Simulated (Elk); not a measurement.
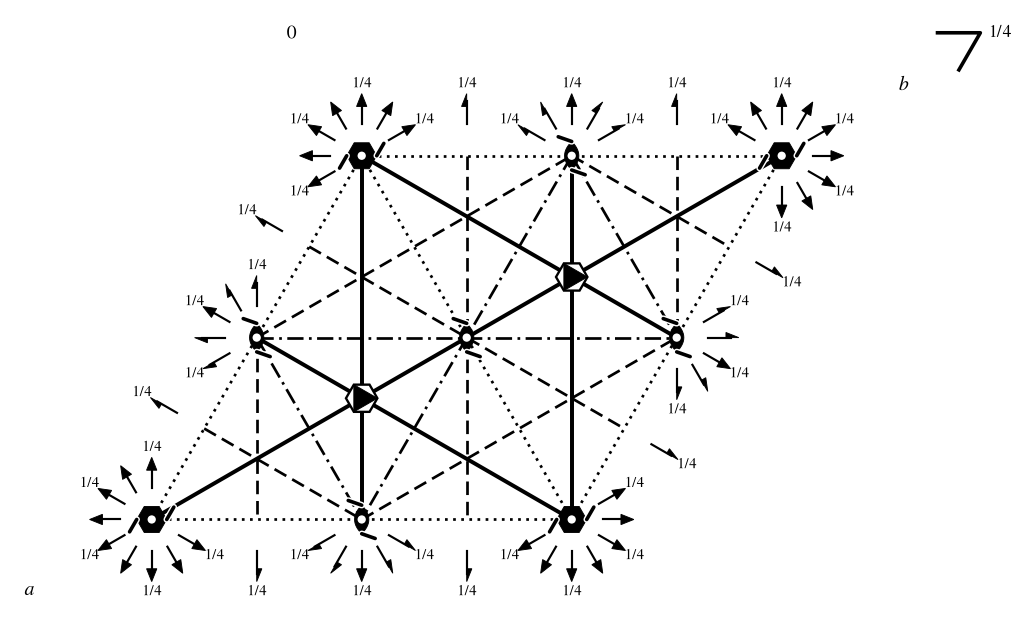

Symmetry elements of a space group, projected down c, computed from the operations of a computed or model structure of composition Yb.

Graphical symbols as in the International Tables (origin upper left, heights as fractions; handed screw axes are marked by their printed symbols).

> Give the Hermann–Mauguin symbol and number.

No. 194, P6₃/mmc; primitive hexagonal, point group 6/mmm, 24 general positions a cell.

> List the elements shown.

−6 axes along c at (1/3, 2/3), (2/3, 1/3); 6₃ axes along c at (0, 0); 2₁ axes along c at (0, 1/2), (1/2, 0), (1/2, 1/2); inversion centres at (0, 0), (0, 1/2), (1/2, 0), (1/2, 1/2); mirror planes holding c and [1 2 0] or [2 1 0] or [−1 1 0]; in-plane glide planes holding c and [1 2 0] or [2 1 0] or [−1 1 0]; c glide planes normal to a*, at x = 0; n glide planes normal to a*, at x = 1/2; c glide planes normal to b*, at y = 0; n glide planes normal to b*, at y = 1/2; c glide planes holding c and [1 1 0]; diagonal glide planes holding c and [1 1 0]; a mirror plane normal to c at height 1/4; 2 axes along [1 1 0] at height 0; 2 axes along [1 2 0] at height 1/4; 2 axes along [2 1 0] at height 1/4; 2 axes along [−1 1 0] at height 1/4; 2 axes along a at height 0; 2 axes along b at height 0; 2₁ axes along [1 1 0] at height 0; 2₁ axes along [1 2 0] at height 1/4; 2₁ axes along [2 1 0] at height 1/4; 2₁ axes along [−1 1 0] at height 1/4; 2₁ axes along a at height 0; 2₁ axes along b at height 0. Heights repeat every half period; positions are (a, b) fractions, modulo 1.

Time and hardware: the run behind this (2 atoms in its input) took 92 s of wall time on one thread (processor not recorded).
